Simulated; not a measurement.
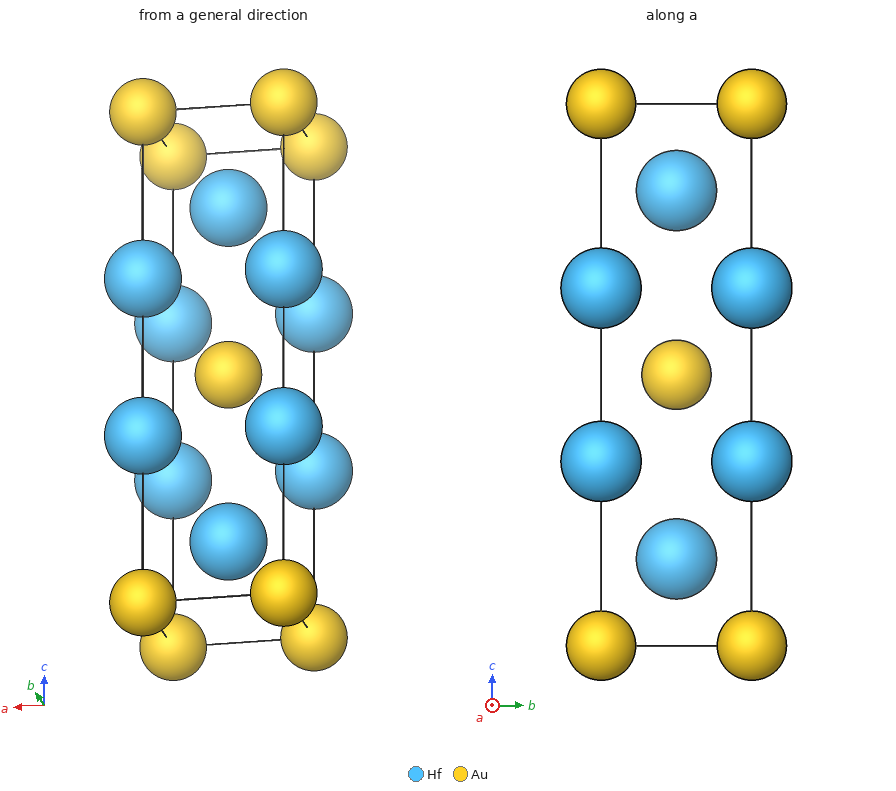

Spheres-only representation of a periodic structure, projected from a general direction and along the a axis. Lines trace the edges of the conventional unit cell.

Lattice: a = 3.231 Å, b = 3.231 Å, c = 11.606 Å, α = 90.00°, β = 90.00°, γ = 90.00°.

Q: Read off the composition.

A: Hf2Au. The cell holds 4 Hf, 2 Au, counting shared atoms by their share.

Q: What lattice type does the structure have?

A: Body-centred tetragonal.

Q: Determine the space group.

A: I4/mmm (No. 139), with Hf on 4e and Au on 2a.

Provenance: a structure as deposited in the Crystallography Open Database. Earlier steps of the study, as a rule a relaxation of our own, may have changed the cell and positions, so they can lie some per cent off the listed ones. An electronic-structure calculation with the program was run on it.

Timing: the run behind this (3 atoms in its input) took 68 s of wall time on one thread of Arm Neoverse V2, with a peak memory of 0.72 GiB. The host was shared with other jobs. The program was a development build.
